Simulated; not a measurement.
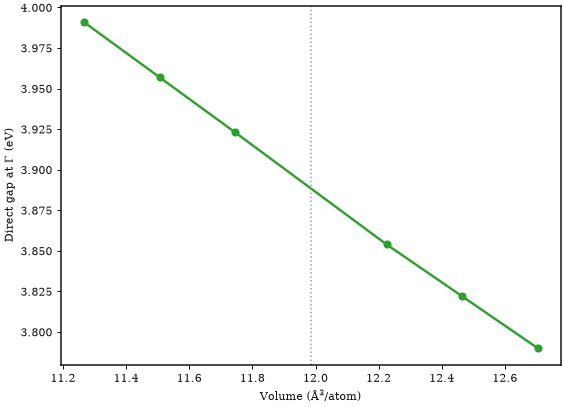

Direct gap at Γ. One run is left out (dotted line).

System: LiC, space group Immm, 4 atoms in the primitive cell. The cell is scaled at fixed shape and fractional positions. At 11.99 Å³/atom, a = 4.07 Å, b = 4.07 Å, c = 4.07 Å, α = 126.66°, β = 107.16°, γ = 96.19°. Method: PBE, built-in PAW, no spin polarisation, no spin-orbit coupling, 9×9×9 k mesh, 420 eV cutoff.

| volume | Γ (eV) | pressure (GPa) |
| --- | --- | --- |
| 11.27 Å³/atom | 3.99 | 8.6 |
| 11.51 Å³/atom | 3.96 | 6.4 |
| 11.75 Å³/atom | 3.92 | 4.5 |
| 12.22 Å³/atom | 3.85 | 1.1 |
| 12.46 Å³/atom | 3.82 | −0.4 |
| 12.70 Å³/atom | 3.79 | −1.8 |

Estimate the values at 11.99 Å³/atom.

Answer. A fit through the other points against the logarithm of the volume gives 3.89 eV at Γ (a straight line). The run itself gives 3.89 eV, within 0.01 eV of the estimate.

What is the deformation potential dE/d ln V?

Answer. A straight line against ln V has a slope of −1.7 eV at Γ.

The smallest gap over all k points computed is 3.58, 3.57, 3.56, 3.55, 3.54, 3.53 and 3.52 eV in turn; it lies up to 0.41 eV under the lowest value plotted. LDA, GGA and most meta-GGA functionals understate gaps. A mesh with an odd division misses points of the zone boundary, where a smaller gap can lie.

Time and hardware: 7 timed runs behind this (PBE single point; inputs of 4 atoms) took 2.9 to 4.7 s of wall time each (median 3.4 s), on 2 threads of Arm Neoverse N1. Launch command: `dft run input.yaml --threads 2 --pin off --max-ram 5120MiB --backend cpu --events-out ev --progress --plain --runs-dir out`. The hosts were shared with other jobs. The program was a development build.
